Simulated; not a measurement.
**NaC$_{24}$ (slab): density, localisation and related maps**

```yaml
crystal:
  lattice:
    - [4.92996, 0.00000, 0.00000]
    - [-2.46498, 4.26947, 0.00000]
    - [0.00000, 0.00000, 25.73843]
  atoms:
    - { symbol: C, position: [0.00000, 0.00000, 0.33025] }
    - { symbol: C, position: [0.00000, 0.50000, 0.33025] }
    - { symbol: C, position: [0.50000, 0.00000, 0.33025] }
    - { symbol: C, position: [0.50000, 0.50000, 0.33025] }
    - { symbol: C, position: [0.16667, 0.33333, 0.33025] }
    - { symbol: C, position: [0.16667, 0.83333, 0.33025] }
    - { symbol: C, position: [0.66667, 0.33333, 0.33025] }
    - { symbol: C, position: [0.66667, 0.83333, 0.33025] }
    - { symbol: C, position: [0.00132, 0.99897, 0.46128] }
    - { symbol: C, position: [0.00131, 0.49897, 0.46128] }
    - { symbol: C, position: [0.50132, 0.99897, 0.46128] }
    - { symbol: C, position: [0.50132, 0.49897, 0.46128] }
    - { symbol: C, position: [0.33465, 0.16564, 0.46131] }
    - { symbol: C, position: [0.33465, 0.66564, 0.46131] }
    - { symbol: C, position: [0.83465, 0.16564, 0.46131] }
    - { symbol: C, position: [0.83465, 0.66564, 0.46131] }
    - { symbol: C, position: [0.00218, 0.99832, 0.59298] }
    - { symbol: C, position: [0.00203, 0.49833, 0.59297] }
    - { symbol: C, position: [0.50216, 0.99846, 0.59296] }
    - { symbol: C, position: [0.50222, 0.49825, 0.59287] }
    - { symbol: C, position: [0.16867, 0.33153, 0.59294] }
    - { symbol: C, position: [0.16876, 0.83173, 0.59301] }
    - { symbol: C, position: [0.66886, 0.33163, 0.59300] }
    - { symbol: C, position: [0.66897, 0.83182, 0.59293] }
    - { symbol: Na, position: [0.40318, 0.61472, 0.72863] }
```

Computed without spin polarisation.

Level of theory: DFT PBE+D3(BJ), scalar-relativistic, plane waves, PAW.

In a PAW calculation such maps are meaningful between the atoms, not at the nuclei.

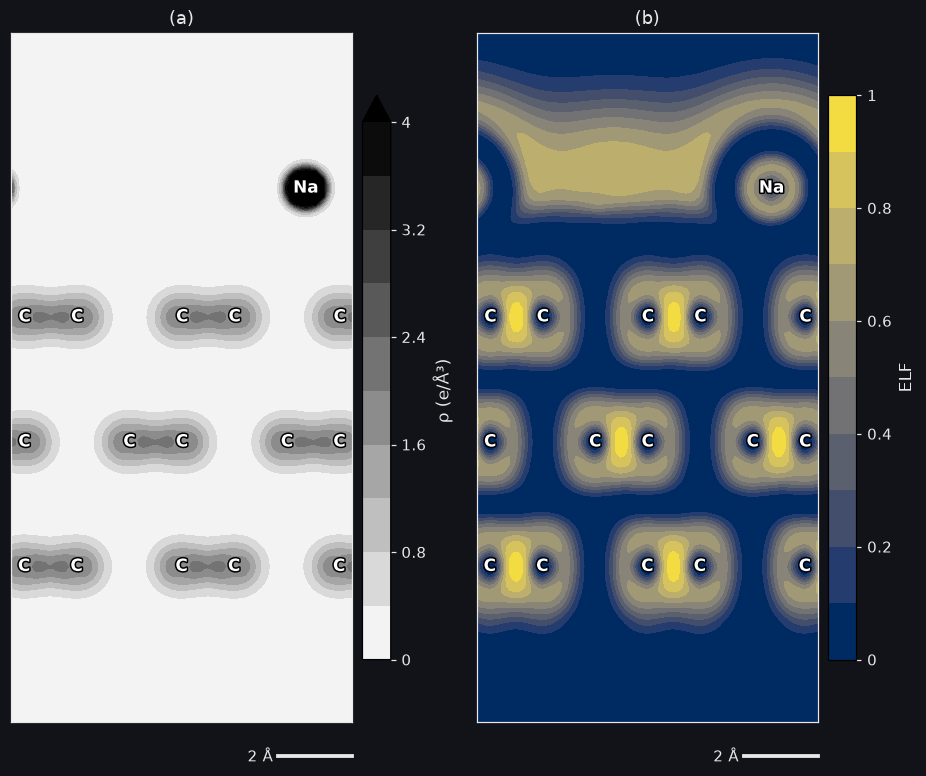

Figure 1. (a) valence charge density (pseudo); (b) ELF on the (110) plane of the calculation cell, a cut from vacuum to vacuum.

### What do the fields say about this system?

Atoms in the plane: C and Na.
C–C (1.42 Å): ρ is about 2 e/Å³ halfway; the ELF peaks at about 0.95 between the atoms.
Na–C (3.61 Å): the density is about 0.02 e/Å³ at the midpoint, with its minimum of 0.01 e/Å³ about 1.5 Å from Na; the ELF is about 0.05 at the midpoint (no shared electron pair shows on this line).
The density dies away to nearly zero in the vacuum.
The features right at Na lie inside the PAW spheres, where the map follows smoothed inner orbitals and isn't to be read closely.

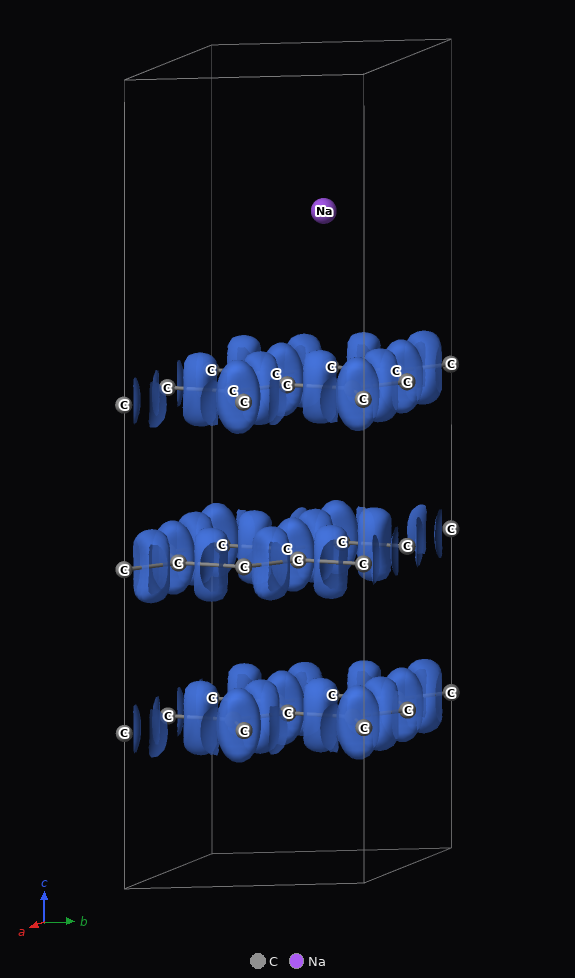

Figure 2. Isosurface of the electron localisation function at 0.75 (blue), seen slightly off an axis. Core shells and regions of very low density are left out. Sticks mark near contacts.

### Identify the bonds, lone pairs and shells in this picture.

The ELF exceeds this value in 36 regions between bonded C–C atoms, counted in one cell of 25 atoms. Counts are for one cell; the picture repeats the cell along the surface.

### Does the calculation give a band gap?

It has no gap at the Fermi level in this calculation.

The PBE+D3(BJ) relaxation behind this (25 atoms in its input) took 6.9 min (wall time) on 4 threads of Arm Neoverse V2, with a peak memory of 1.5 GiB. Command: `dft run input.yaml --threads 4 --pin off --max-ram 10240MiB --backend cpu --events-out ev --progress --plain --runs-dir out`. The host was shared, and the program was a development build.
